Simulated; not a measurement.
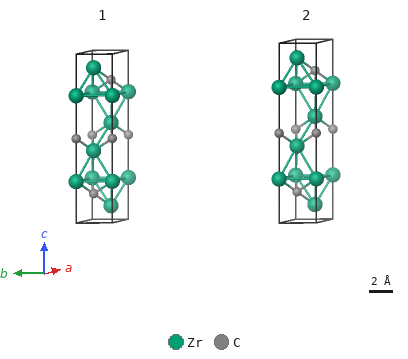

Two geometries of crystalline Zr₂C (a generated structure, set up in R-3m) (coarse preliminary run), drawn at one scale. One is the start of a relaxation, the other its converged end. Style: ball-and-stick. Shown: the conventional cell (3 times the calculation's cell), from a free direction. Lengths and directions refer to the drawn axes.

All numbers below come from DFT PBEsol, scalar-relativistic, plane waves, PAW. Set-up: plane-wave cutoff 420 eV; k-point mesh 6 × 6 × 6; occupations gaussian; smearing width 0.1 eV; no spin polarisation; cell and atoms relaxed; force threshold 0.05 eV/Å; at most 60 steps.

Which one is relaxed?

Structure 2 is the relaxed one. Case: Ti → Zr on all its sites, cell and atoms relaxed. The largest moves relative to the cell, 0.013 Å, are those of Zr atoms. C stays in place. The drawn cell changes as follows: a = b 3.207 → 3.300 Å (+2.9 %), c 15.043 → 16.018 Å (+6.5 %); the volume changes by +12.7 %. Near-neighbour distances that change, for instance: Zr–Zr 3.219 → 3.411 Å, Zr–Zr 3.017 → 3.151 Å, Zr–Zr 3.207 → 3.300 Å, C–Zr 2.202 → 2.281 Å. The space group stays R-3m (No. 166). Over 3 accepted moves (6 points after the start) the energy falls by 130 meV per atom. Largest force component: 1.4 eV/Å at the start, 0.014 eV/Å at the end. Pressure: 24.07 GPa at the start and −0.17 GPa at the end. The line search rejected the trial step at point 2 of the run, counted from 0. At 2 points the geometry stayed and the basis and grid were re-selected for the new cell (energy shift of 2.4 meV per atom at most each time). Cost: 6.7 s on 2 threads of Intel(R) Xeon(R) Platinum 8488C (Sapphire Rapids) (shared host), peak memory 0.41 GiB.
